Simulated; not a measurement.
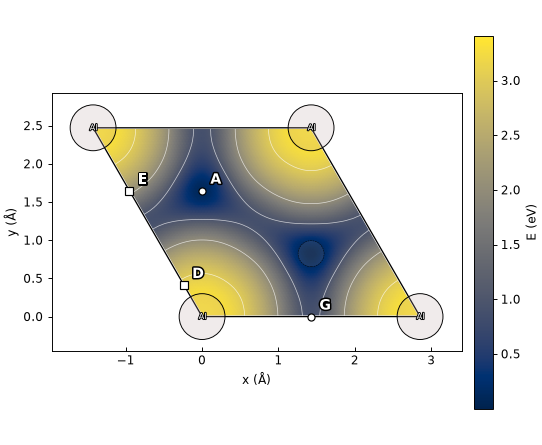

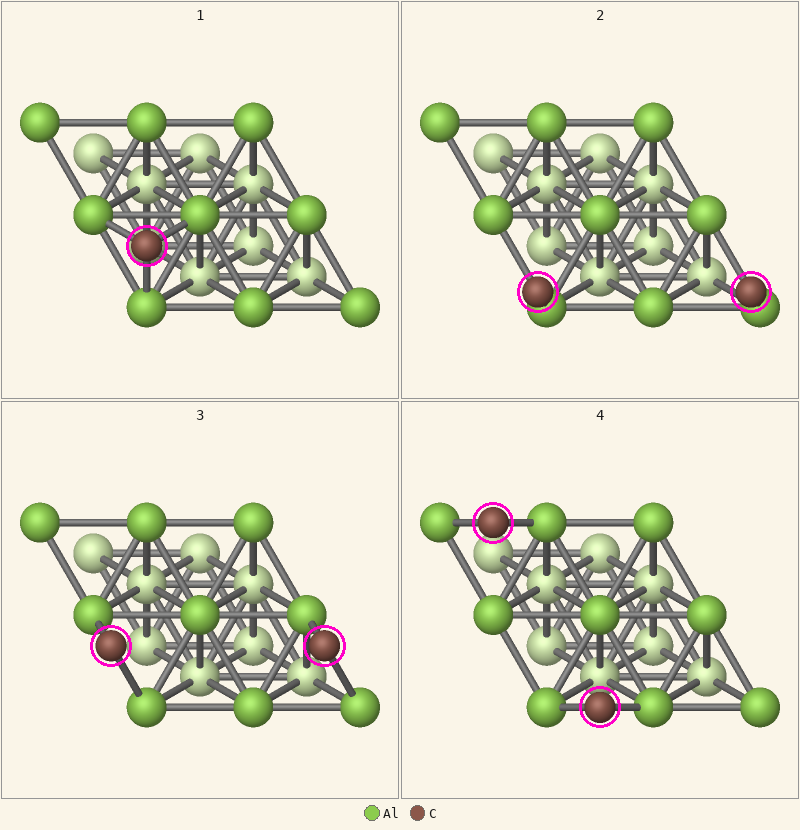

C on an Al(001) slab cut from the P6_3/mmc phase, its upper half relaxed before the scan (36 atoms of substrate and one adsorbate in a 2 × 2 cell). C is moved over the surface cell; relaxed at each place: the height of the adsorbate's atoms; substrate rigid; the origin of the map has the adsorbate above Al33. Places are given modulo a cell vector. The map is drawn in real space over the plane of the surface. The grid has 6 × 6 points; 10 points were computed and 26 follow by symmetry. Places are given in fractions of the 1 × 1 surface cell. Energies are in eV, from the lowest grid point. The calculation used DFT PBE, scalar-relativistic, plane waves, PAW. Settings: cutoff 420 eV, k-mesh 6×6×1, gaussian smearing 0.1 eV, no spin polarisation.

The picture shows a smooth colour map with a few white contour lines, labelled circles for the atoms of the top layer and small ones for the second layer, the outline of one cell of the plane, lettered points. Between grid points the surface is interpolated. The numbered pictures are the structures at these points, in random order. Rings mark the moved atoms.

Which structure belongs to which point?

A is structure 1: a threefold hollow over a third-layer Al atom, (2/6, 4/6) of the cell vectors, 0.09 eV; D is structure 2: (0/6, 1/6) of the cell vectors [nearest 1 Al at 1.88 Å], 3.12 eV; E is structure 3: (0/6, 4/6) of the cell vectors [nearest 1 Al at 1.82 Å], 2.13 eV; G is structure 4: a bridge site between two Al atoms, (3/6, 0/6) of the cell vectors, 0.89 eV.

PAW datasets: the set soft_1.

Time and hardware: the run behind this (37 atoms in its input) needed 25 min (wall time) on 4 threads of Arm Neoverse V1. Launch command: `dft run input.yaml --threads 4 --pin off --max-ram 12288MiB --backend cpu --events-out ev --progress --plain --runs-dir out`. The host was shared, so the time is rough. The program was a development build.
